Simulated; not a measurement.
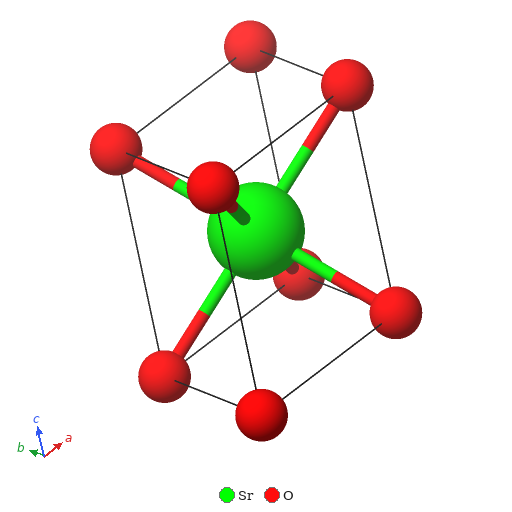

System: SrO, space group Fm-3m (No. 225). The picture shows the cell.

Structure:
```
CELL_PARAMETERS angstrom
0.00000 2.56630 2.56630
2.56630 0.00000 2.56630
2.56630 2.56630 0.00000
ATOMIC_POSITIONS crystal
Sr 0.50000 0.50000 0.50000
O 0.00000 0.00000 0.00000
```

Computed with an electronic-structure code: plane-wave DFT, no spin polarisation; elastic constants in Voigt order on the axes of the given cell. Level: LDA.

| setting | value |
| --- | --- |
| k mesh | 7×7×7 |
| occupations | fixed |
| potentials | built-in PAW |
| wave cutoff | 420 eV |
| density cutoff | 1680 eV |
| program settings | xc grid level 1 |

Predict the Young's modulus as a function of direction in the xy, xz and yz planes.

Over all directions E runs from 139 to 150 GPa, a ratio of 1.08, so the solid is nearly isotropic. E is 150 GPa along x, y and z alike, and 139 GPa along the body diagonal x + y + z. The Hill averages are K = 86 GPa and G = 58 GPa; K/G = 1.48.

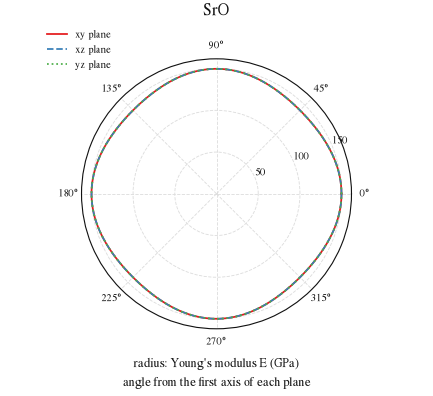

Note: cell stressed by over 3 GPa.

The LDA elastic-constant run behind this (2 atoms in its input) took 2.9 s of wall time on 2 threads of Intel Xeon Platinum 8259CL (Skylake/Cascade Lake), with a peak memory of 0.44 GiB. The host was shared, and the program was a development build.
